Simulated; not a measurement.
## Run report: Hf3N2, optical-spectrum calculation

System: Hf3N2 (R-3m, 5 atoms in the cell).
Method: DFT PBE, scalar-relativistic, plane waves, PAW, no spin polarisation.

The structure derives from a Materials Project entry. It belongs to a series of runs on one base structure; here: independent-particle dielectric function. Figures and captions count atoms from 1; the log counts them from 0 in places.

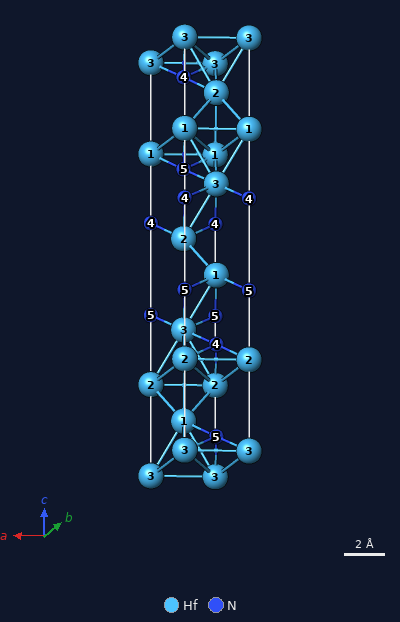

Fig. 1: The structure as given in the input (ball-and-stick view of the cell 3 times as large as that of the calculation, set on its symmetry axes, seen at an oblique angle; atoms are numbered from 1 in the order of the input). Near neighbours in the crystal (not all of them lie inside the picture): Hf has 12 Hf at 3.15 to 3.23 Å and 3 N at 2.29 Å; Hf has 12 Hf at 3.22 to 3.23 Å and 6 N at 2.27 Å; N has 6 Hf at 2.27 to 2.29 Å.

Summary:

| quantity | value |
| --- | --- |
| outcome | converged |
| space group (tolerance 0.01 Å) | R-3m (166) |
| electrons treated | 88 |
| free energy | −47939.2060 eV |
| Fermi energy | 21.514 eV |
| gap on the k-point mesh | none (metallic) |
| hardware | 2 threads of Intel Xeon @ 2.70GHz, 189 GiB of memory available, shared host |
| wall time | 29 min (CPU time 44 min) |
| peak memory | 4.9 GiB |

Notes:

Results are sensitive to the k-point mesh. The program warns: the optical spectrum is taken on partly filled bands. Spin–orbit coupling is left out, which matters for Hf.

Input:
```yaml
crystal:
  lattice:
    - [1.6127394887, 0.9311155779, 7.7987080532]
    - [-1.6127394887, 0.9311155779, 7.7987080532]
    - [0.0, -1.8622311559, 7.7987080532]
  atoms:
    - { symbol: Hf, position: [0.77906467, 0.77906467, 0.77906467] }
    - { symbol: Hf, position: [0.22093533, 0.22093533, 0.22093533] }
    - { symbol: Hf, position: [0.0, 0.0, 0.0] }
    - { symbol: "N", position: [0.6114140815, 0.6114140815, 0.6114140815] }
    - { symbol: "N", position: [0.3885859185, 0.3885859185, 0.3885859185] }
basis:
  ecutwfc: 420
kpoints:
  mp_grid: { grid: [12, 12, 12] }
hamiltonian:
  xc: pbe
scf:
  occupations: { method: fermi_dirac, width: 0.15 }
  n_extra_bands: 20
output:
  eigenvalues: true
  optics: { e_range: [0, 14], sigma: 0.1, nscf_kmesh: { grid: [24, 24, 24] } }
checkpoint:
  read: start.run
  write: ck
  compress: false
  write_wavefunctions: false
  write_every: 100000
```

Launch command:
```bash
dft run input.yaml --threads 2 --pin off --max-ram 7168MiB --backend cpu --events-out ev --progress --plain --runs-dir out
```

What the program printed:
```
Warning: checkpoint.read: basis.xc_grid differs: saved 2, current 1 (points along each axis for each point of the dense box; where the key is left out runs that use forces, runs that use the stress, dielectric runs by a finite field, finite-displacement phonons, runs of phonons.displacement_patterns under a GGA or a meta-GGA, phonons by method: dfpt, dielectric runs by the response, runs on support functions, runs on PAW files under a meta-GGA or a hybrid on one, runs at kind: all_electron or under a hybrid on a GGA, runs under a text's formulas of a gradient, and runs on PAW files that evaluate rPW86 or Becke's exchange or LYP's correlation can take a finer level, which can go by the root key accuracy; a number is taken as typed: the saved number, typed, holds this deck to the state's level, where the deck is accepted there); the SCF iterates at this deck's level from the saved density; a trajectory continued from that state goes on on another energy surface; basis.xc_grid: 2, typed and accepted, keeps it on the saved one
basis.fft_grid_basis auto: the FFT boxes are laid along the combinations [[1, 0, -1], [0, 1, -1], [0, 0, 1]] of the cell's own vectors, 3.225, 3.225 and 8.018 Å long. The dense box has 24×24×54 points. Along the cell's own vectors, as sized, it would have 54×54×54, 5.06 times as many. Of the 12 symmetry operations that the crystal satisfies within crystal.symmetry.tolerance (time reversal apart; of a slab, those that keep its plane) the dense box along the cell's own vectors carries 12, and the one as laid loses 8 of those. basis.fft_grid_basis: typed keeps the cell's own vectors: state it where this run's energies or levels are differenced outside the engine with another run's, or held beside a run that keeps those vectors.
scf.n_extra_bands = 20 over 44 filled bands (N_el = 88.0): the run solves 64 bands
Engine: dft, x86_64-unknown-linux-gnu
Pseudopotentials: kind: paw
Pseudopotential: Hf, paw, valence charge 26, recommended cutoff 420 eV (normal), Hf.paw
Pseudopotential: N, paw, valence charge 5, recommended cutoff 420 eV (normal), N.paw
Functional definition: PBE
  parameter kappa = 0.804
  parameter beta = 0.06672455060314922
  exchange = pbe_x(kappa = kappa, mu = beta*pi^2/3)
  correlation = pbe_c(beta = beta)
Crystal: 5 atoms, lattice volume = 70.265 Å³
Basis set: ecut = 420 eV, 1401 PW (Γ), FFT grids on a1−a3, a2−a3, a3
Bands: 64, of which v1, the nominal top of the filled ones, is band 44 counted from 1 (43 counted from 0)
Symmetry: 12 space group operations
Space group: R-3m (ITA 166), of the structure as read, at distance tolerance 4.1e-5 Å
k-points: 189 of 1728
Non-local potential: Hf, projectors of the file, l = 0: 3, l = 1: 2, l = 2: 2, l = 3: 3
Non-local potential: N, projectors of the file, l = 0: 2, l = 1: 2, l = 2: 1
PAW form: soft (Blöchl's): semilocal exchange-correlation on the pseudo side does not see the compensation charge
PAW one-centre angular grid: Hf, 590 points (default); XC on 64 Gauss nodes
PAW one-centre angular grid: N, 110 points (default); XC on 64 Gauss nodes
Initial density: read from a saved state, or passed on in memory by an earlier SCF of this step, an earlier step, the calling program or the single point that the run made first
Initial wavefunctions: pseudopotential atomic-orbital guess
Functional: x = pbe(κ = 0.804, μ = 0.2195149727645171), c = pbe(β = 0.06672455060314922)
iter 1 solved again at ethr=1.02e-8 eV; its pass at ethr=3.10e-3 eV (dr2=9.01e-6 eV) is discarded
SCF iter   1: F=—  HF=-47939.205997 eV  |F-HF|=—  |Δ(HF+E_count)|=         —  Δρ=4.48e-7  dr2=6.40e-11  ethr=1.02e-8  ⟨swp⟩=4.3  Hψ=81279  notcnv=0
eigensolver tolerance schedule: the retry pair's looser diagonalisation over-reported the residual by 140780.75 of it (diagonalisation noise at 0.87 of the residual, at the tolerance the schedule requests for it); recorded, not acted on — ethr = c·dr2/N_el stays at c = 1.0e-1
preconditioner: auto → Kerker (q_TF=auto, 2.833 Å⁻¹)  [metal: Δε(μ)=0.014 eV  Ē_g=21.214 eV  σ=0.150 eV  W_gap=0.02  n_scr=30 (ndim 8)  ℏωp=40.1 eV  f_vac=0.000  D(μ)=1.74/eV (n_scr^D=4)]
SCF iter   2: F=—  HF=-47939.205997 eV  |F-HF|=—  |Δ(HF+E_count)|=   4.25e-7  Δρ=2.98e-7  dr2=3.81e-11  ethr=1.00e-12  ⟨swp⟩=4.6  Hψ=32805  notcnv=0
SCF iter   3: F=—  HF=-47939.205997 eV  |F-HF|=—  |Δ(HF+E_count)|=  1.46e-11  Δρ=1.69e-7  dr2=1.51e-11  ethr=1.00e-12  ⟨swp⟩=1.0  Hψ=12096  notcnv=0
iter 4 did not close the SCF: its close was put off for the readings that it lacked (scf_convergence_deferred on its scf_iter line)
SCF iter   4: F=-47939.205997 eV  HF=-47939.205997 eV  |F-HF|=2.91e-11  |Δ(HF+E_count)|=    0.00e0  Δρ=4.75e-8  dr2=1.79e-12  ethr=1.00e-12  ⟨swp⟩=1.0  Hψ=12097  notcnv=0
iter 5 did not close the SCF: its close was put off for the readings that it lacked (scf_convergence_deferred on its scf_iter line)
SCF iter   5: F=-47939.205997 eV  HF=-47939.205997 eV  |F-HF|=0.00e0  |Δ(HF+E_count)|=    0.00e0  Δρ=3.86e-8  dr2=9.78e-13  ethr=1.00e-12  ⟨swp⟩=1.0  Hψ=12097  notcnv=0
iter 6 did not close the SCF: its close was put off for the readings that it lacked (scf_convergence_deferred on its scf_iter line)
SCF iter   6: F=-47939.205997 eV  HF=-47939.205997 eV  |F-HF|=1.46e-11  |Δ(HF+E_count)|=    0.00e0  Δρ=1.53e-8  dr2=2.88e-13  ethr=1.00e-12  ⟨swp⟩=1.0  Hψ=12103  notcnv=0
iter 7 did not close the SCF: its close was put off for the readings that it lacked (scf_convergence_deferred on its scf_iter line)
SCF iter   7: F=-47939.205997 eV  HF=-47939.205997 eV  |F-HF|=7.28e-12  |Δ(HF+E_count)|=  7.28e-12  Δρ=5.08e-9  dr2=4.30e-14  ethr=1.00e-12  ⟨swp⟩=1.0  Hψ=12097  notcnv=0
SCF iter   8: F=-47939.205997 eV  HF=-47939.205997 eV  |F-HF|=7.28e-12  |Δ(HF+E_count)|=    0.00e0  Δρ=4.33e-9  dr2=1.30e-14  ethr=1.00e-12  ⟨swp⟩=2.3  Hψ=29275  notcnv=0
SCF 1 converged in 8 iterations: F = -47939.205997 eV  dr2 = 1.30e-14
  greatest PAW one-centre occupation: 0.998 electrons in one spin orbital (limit 2), on the Hf atom at site 1 (counted from 0), in its partial waves of l = 0
NSCF: frozen V_eff on 1313 k-points
Optics k sum: 0 of 1313 k-points
Optics k sum: 66 of 1313 k-points
Optics k sum: 132 of 1313 k-points
Optics k sum: 197 of 1313 k-points
Optics k sum: 263 of 1313 k-points
Optics k sum: 329 of 1313 k-points
Optics k sum: 394 of 1313 k-points
Optics k sum: 460 of 1313 k-points
Optics k sum: 526 of 1313 k-points
Optics k sum: 591 of 1313 k-points
Optics k sum: 657 of 1313 k-points
Optics k sum: 723 of 1313 k-points
Optics k sum: 788 of 1313 k-points
Optics k sum: 854 of 1313 k-points
Optics k sum: 920 of 1313 k-points
Optics k sum: 985 of 1313 k-points
Optics k sum: 1051 of 1313 k-points
Optics k sum: 1117 of 1313 k-points
Optics k sum: 1182 of 1313 k-points
Optics k sum: 1248 of 1313 k-points
Optics k sum: 1313 of 1313 k-points
Optics k sum: 0 of 1313 k-points
Optics k sum: 66 of 1313 k-points
Optics k sum: 132 of 1313 k-points
Optics k sum: 197 of 1313 k-points
Optics k sum: 263 of 1313 k-points
Optics k sum: 329 of 1313 k-points
Optics k sum: 394 of 1313 k-points
Optics k sum: 460 of 1313 k-points
Optics k sum: 526 of 1313 k-points
Optics k sum: 591 of 1313 k-points
Optics k sum: 657 of 1313 k-points
Optics k sum: 723 of 1313 k-points
Optics k sum: 788 of 1313 k-points
Optics k sum: 854 of 1313 k-points
Optics k sum: 920 of 1313 k-points
Optics k sum: 985 of 1313 k-points
Optics k sum: 1051 of 1313 k-points
Optics k sum: 1117 of 1313 k-points
Optics k sum: 1182 of 1313 k-points
Optics k sum: 1248 of 1313 k-points
Optics k sum: 1313 of 1313 k-points
SCF converged after 8 iterations
Free energy (F): -47939.205997 eV
Harris-Foulkes:  -47939.205997 eV  (|F-HF|=7.28e-12)
Internal energy: -47939.071129 eV  (E = F + TS)
E sigma→0 (E₀):  -47939.138563 eV
Entropy (-TS):   -0.134868 eV (-26.974 meV/atom)
Fermi energy:    21.514082 eV
--- Per-component energies (eV) ---
  E_band       = 329.967844
  E_kinetic    = 1532.212461
  E_local      = -14845.532222  (includes V_loc(G=0)·N_el)
  E_nonlocal   = -3641.558477
  E_hartree    = 7003.419504
  E_xc         = -1022.112250
  E_vxc        = -954.113460  (∫ρ·V_xc dr)
  E_paw        = -21036.604673  (= ΣΔE_a)
  E_vpaw       = 4232.120330  (= ΣTr[D̂ρ^β])
  E_aug_tail   = 0.000190  (compensation charges beyond the density's cutoff)
  E_ewald      = -15928.895661
  E_smearing   = -0.134868  (= −TS)
  E_closure    = -0.000000  (closes the sum)
  Σ components = -47939.205997   (vs F -47939.205997, Δ=0.00e0)
--- Band table (eV; the first three rows and the last of 189) ---
  k-point 0: bands = ["-41.1010", "-40.2970", "-40.2657", "-10.0537", "-9.5918", "-9.5918", "-9.2881", "-8.8011", "-8.7429", "-8.7429", "-8.6830", "-8.6830", "5.0110", "6.3621", "8.9737", "8.9737", "8.9740", "9.0226", "9.0226", "9.0262", "9.0456", "9.7575", "9.7684", "9.7684", "9.7729", "9.7741", "9.7741", "9.7882", "9.7929", "9.8080", "9.8080", "9.8179", "9.8179", "9.8427", "9.8444", "13.7371", "16.2771", "16.2771", "16.4259", "17.9813", "17.9813", "18.3980", "21.8240", "22.0379", "22.2691", "22.2691", "23.3398", "23.3398", "23.5774", "23.5774", "24.1681", "25.0689", "25.6534", "25.6534", "25.8863", "27.2807", "27.2807", "28.3276", "28.3276", "32.8140", "32.9076", "33.4987", "35.6358", "35.6358"]
  k-point 1: bands = ["-41.0985", "-40.2943", "-40.2640", "-10.0424", "-9.6445", "-9.6017", "-9.2675", "-8.8245", "-8.7607", "-8.7534", "-8.7232", "-8.6898", "5.1116", "6.3453", "8.9753", "8.9763", "8.9770", "9.0196", "9.0220", "9.0271", "9.0411", "9.7610", "9.7667", "9.7701", "9.7736", "9.7752", "9.7762", "9.7901", "9.7968", "9.8065", "9.8071", "9.8167", "9.8174", "9.8390", "9.8405", "13.9174", "15.9306", "16.3292", "16.8007", "17.3147", "17.8913", "18.8122", "21.1378", "22.0740", "22.4165", "22.4753", "23.2281", "23.2306", "24.0142", "24.0978", "24.3702", "24.9787", "25.6233", "25.6766", "25.9096", "26.9008", "27.6029", "28.5842", "28.7421", "33.0492", "33.2795", "33.5204", "35.5934", "35.7320"]
  k-point 2: bands = ["-41.0920", "-40.2869", "-40.2593", "-10.0114", "-9.7769", "-9.6288", "-9.2220", "-8.9104", "-8.8382", "-8.7816", "-8.7779", "-8.7089", "5.3813", "6.2975", "8.9811", "8.9835", "8.9861", "9.0120", "9.0199", "9.0291", "9.0298", "9.7638", "9.7703", "9.7745", "9.7748", "9.7812", "9.7821", "9.7923", "9.8019", "9.8050", "9.8078", "9.8143", "9.8148", "9.8291", "9.8319", "14.4058", "15.6513", "16.3539", "16.4470", "17.1385", "17.6808", "19.1533", "20.3562", "21.5474", "22.8423", "22.9484", "23.4823", "23.4918", "23.7650", "24.8539", "24.9548", "25.3392", "25.7592", "25.7836", "26.0131", "26.3632", "28.4570", "29.3091", "29.3628", "33.3076", "33.4624", "34.2071", "35.4417", "35.9557"]
  k-point 188: bands = ["-41.1009", "-40.2975", "-40.2652", "-10.0848", "-9.5918", "-9.5918", "-9.1583", "-8.9017", "-8.7418", "-8.7418", "-8.6840", "-8.6840", "5.0778", "6.2800", "8.9728", "8.9737", "8.9737", "9.0197", "9.0226", "9.0226", "9.0456", "9.7555", "9.7619", "9.7708", "9.7708", "9.7720", "9.7720", "9.7720", "9.8096", "9.8096", "9.8157", "9.8157", "9.8220", "9.8427", "9.8444", "14.0426", "15.6527", "16.3171", "16.3171", "17.8918", "17.8918", "19.7654", "20.5688", "21.9676", "21.9676", "22.8394", "23.0345", "24.2057", "24.2057", "24.3889", "24.3889", "25.1498", "25.1501", "25.1501", "25.2631", "25.2631", "26.7507", "29.7375", "29.7375", "32.2081", "32.4035", "35.6526", "36.1044", "36.1044"]
```

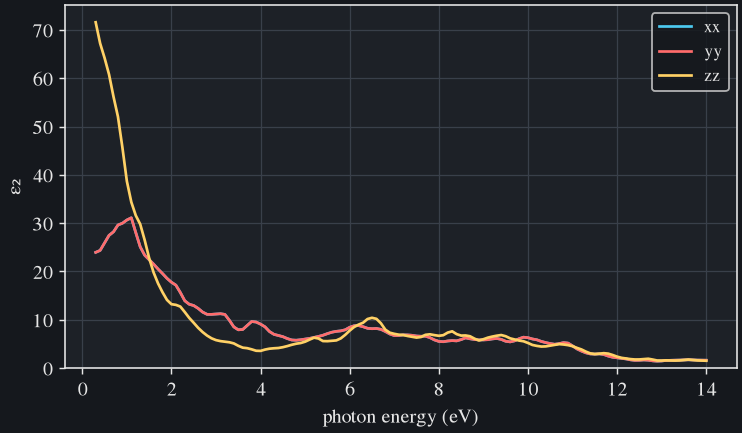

Fig. 2: Imaginary part of the dielectric function from interband transitions of independent particles. Its largest value, about 40 on average over the axes, is at 0.3 eV.
